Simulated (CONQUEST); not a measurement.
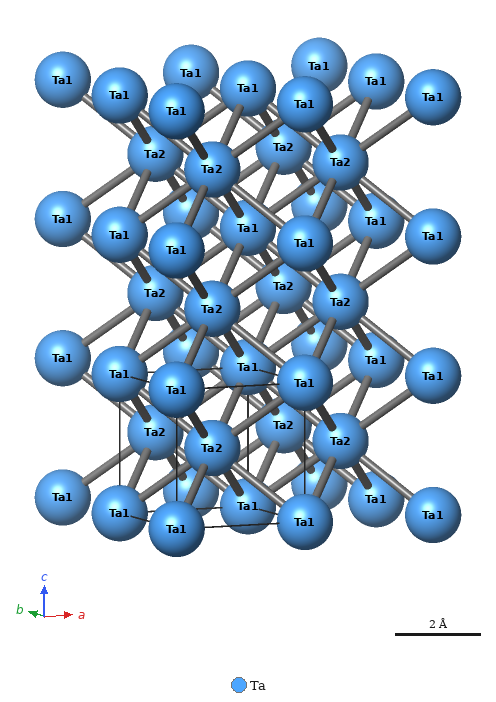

Fig. 1: The structure (ball-and-stick view of the cell of the calculation, repeated 2 × 2 × 3, seen slightly off an axis; atoms are numbered from 1 in the order of the input). An atom can appear more than once, as a periodic image.

**Ta: single-point calculation**

Ta (Im-3m, 2 atoms in the cell), computed with Kohn-Sham DFT of a periodic cell, PBE, PseudoDojo NC PBE, no spin polarisation (CONQUEST 1.3).

The structure derives from an entry of the Crystallography Open Database.

### Input
```
IO.Title Ta
IO.Coordinates coords.dat
IO.FractionalAtomicCoords T
IO.Iprint 2
IO.Iprint_init 1
General.NumberOfSpecies 1
General.PseudopotentialType hamann
AtomMove.TypeOfRun static
AtomMove.FullStress T
Grid.GridCutoff 120
DM.SolutionMethod diagon
Diag.MPMesh T
Diag.GammaCentred T
Diag.MPMeshX 10
Diag.MPMeshY 10
Diag.MPMeshZ 10
Diag.kT 0.00183747
minE.SCTolerance 1e-6
SC.MaxIters 100
IO.AtomChargeOutput T
%block ChemicalSpeciesLabel
1 180.950 Ta
%endblock
```

Machine: 1 thread of Intel Xeon (Sapphire Rapids), 32 GiB of memory available, shared host.

Launched with:
```bash
OMP_NUM_THREADS=1 Conquest
```

### Log
```
Simulation cell dimensions:     6.2409 a0 x     6.2409 a0 x     6.2409 a0

      Atomic coordinates (a0)
         Atom         X         Y         Z  Species
            1    0.0000    0.0000    0.0000        1
            2    3.1205    3.1205    3.1205        1

         Monkhorst-Pack mesh:  10 x  10 x  10 gamma-centred
        This calculation includes non-local pseudopotentials,
         with a maximum core radius of      7.79231071

    Job title: Ta
    Job to be run: static calculation

    Ground state search:
      Support functions represented with PAO basis
      1:1 PAO to SF mapping
      Non-spin-polarised electrons
      Solving for the K matrix using diagonalisation
      Using Fermi-Dirac smearing

    Integration grid size:     32 x   32 x   32

    Integration grid spacing:  0.195 a0 x 0.195 a0 x 0.195 a0

    Number of species:  1
    --------------------------------------------------------
    |   #  mass (au)  Charge (e)  SF Rad (a0)  NSF  Label  |
    --------------------------------------------------------
    |   1    180.950      13.000        7.996   13  Ta     |
    --------------------------------------------------------
          SCF tolerance:                 0.00000100
          SCF iterations:               100

    The functional used will be GGA PBE96

           radial cut-off to be used is taken to be max PAO cut-off radius for this species:    7.792311

           greatest ang. mom. for making density from PAOs:  2
    Minimum blocs/proc is      512. Maximum blocs/proc is      512
    set_atom_dens: In set_atomic_density, electrons :      26.000000000000
 matrix_size & matrix_size_padH =           26          26

    Screened ion int: energy:     -89.522970367820 Ha

    new_SC_potl: Starting.  Tolerance:  0.10000E-05

    PulayMixSC: Starting Pulay mixing, A_up =  0.500 A_dn =  0.500
    PulayMixSC: Spin non-polarised calculation.
          Harris-Foulkes Energy            :      -130.183394933472641 Ha
          GroundState Energy (E-(1/2)TS)   :      -130.183700860095456 Ha
          Free Energy (E-TS)               :      -130.184006786718271 Ha
          DFT Total Energy                 :      -130.173474111917756 Ha
          Total number of electrons        :        25.999999999999229
    PulayMixSC: Pulay iteration     1 residual:              0.21258E-02
          Harris-Foulkes Energy            :      -130.176788166337303 Ha
          GroundState Energy (E-(1/2)TS)   :      -130.177131210610298 Ha
          Free Energy (E-TS)               :      -130.177474254883293 Ha
          DFT Total Energy                 :      -130.175721551599395 Ha
          Total number of electrons        :        26.000010274914839
    PulayMixSC: Pulay iteration     2 residual:              0.88464E-03
          Harris-Foulkes Energy            :      -130.175972092568458 Ha
          GroundState Energy (E-(1/2)TS)   :      -130.176343012657583 Ha
          Free Energy (E-TS)               :      -130.176713932746679 Ha
          DFT Total Energy                 :      -130.175968756870759 Ha
          Total number of electrons        :        26.000018095117809
    PulayMixSC: Pulay iteration     3 residual:              0.17999E-03
          Harris-Foulkes Energy            :      -130.175973725554741 Ha
          GroundState Energy (E-(1/2)TS)   :      -130.176343174779589 Ha
          Free Energy (E-TS)               :      -130.176712624004438 Ha
          DFT Total Energy                 :      -130.175973664173966 Ha
          Total number of electrons        :        26.000022328767649
    PulayMixSC: Pulay iteration     4 residual:              0.49055E-05
          Harris-Foulkes Energy            :      -130.175973809627294 Ha
          GroundState Energy (E-(1/2)TS)   :      -130.176343429908883 Ha
          Free Energy (E-TS)               :      -130.176713050190443 Ha
          DFT Total Energy                 :      -130.175973808753895 Ha
          Total number of electrons        :        26.000022077851966
    PulayMixSC: Pulay iteration     5 residual:              0.11134E-05
          Harris-Foulkes Energy            :      -130.175973170950584 Ha
          GroundState Energy (E-(1/2)TS)   :      -130.176342763041617 Ha
          Free Energy (E-TS)               :      -130.176712355132651 Ha
          DFT Total Energy                 :      -130.175973170955473 Ha
          Total number of electrons        :        26.000023437542364
    PulayMixSC: Pulay iteration     6 residual:              0.28979E-07
    PulayMixSC: Reached SCF tolerance of  0.28979E-07 after      6 iterations
      | Number of electrons      =        26.000023
      |* band energy as 2Tr[K.H] =       -32.130588492665304 Ha
      |  screened ion-ion energy =       -89.522970367820491 Ha
      |  Ha correction           =         0.683022353498662 Ha
      |  XC correction           =        -9.205436517813197 Ha
      | GS Energy as E-(1/2)TS   =      -130.176342763041617 Ha
      | Free Energy as E-TS      =      -130.176712355132651 Ha
      |* Harris-Foulkes energy   =      -130.175973170950584 Ha
      |* DFT total energy        =      -130.175973170955473 Ha
      |  estimated accuracy      =         0.000000000004889 Ha

    force: Forces on atoms (Ha/a0)
    force:  Atom   X              Y              Z
    force:     1   0.0000000000  -0.0000000000  -0.0000000000
    force:     2  -0.0000000000  -0.0000000000   0.0000000000

    force: Maximum force :        0.00000000(Ha/a0) on atom         1 in z direction
    force: Force Residual:        0.00000000 Ha/a0
    force: Total stress:         -7.83401521     0.00000000     0.00000000 GPa
                             0.00000000    -7.83401521     0.00000000
                             0.00000000     0.00000000    -7.83401521
    force: Average pressure:      7.83401521 GPa

    force: Finished force
    get_E_and_F: Change in energy during last step of electronic optimisation:  0.63868E-06

    BIBLIOGRAPHY: Please consider citing the following references in the conquest.bib file

    CONQUEST:         Bowler2002pt, Miyazaki2004, Nakata2020
    Basis:            Bowler2019
    DM:               Bowler:2006xr
    Pseudopotentials: Hamann2013, Bowler2019
    XC functional:    Perdew1996
```

### File coords.dat
```
    6.2409339101     0.0000000000     0.0000000000
    0.0000000000     6.2409339101     0.0000000000
    0.0000000000     0.0000000000     6.2409339101
2
  0.0000000000   0.0000000000   0.0000000000 1 T T T
  0.5000000000   0.5000000000   0.5000000000 1 T T T
```

### Summary

| quantity | value |
| --- | --- |
| outcome | converged |
| space group (tolerance 0.01 Å) | Im-3m (229) |
| electrons treated | 26 |
| free energy | −3542.2888 eV |
| gap on the k-point mesh | none (metallic) |
| pressure | 7.83 GPa |
| largest force (length of the vector) | under 0.001 eV/Å |
| wall time | 45 s |
| peak memory | 0.32 GiB |

### Notes

Points of doubt noted for this run: small atomic basis. Spin–orbit coupling is left out, which matters for Ta. The cell is under a pressure of 7.8 GPa at this level, so it is not at its volume of zero pressure.
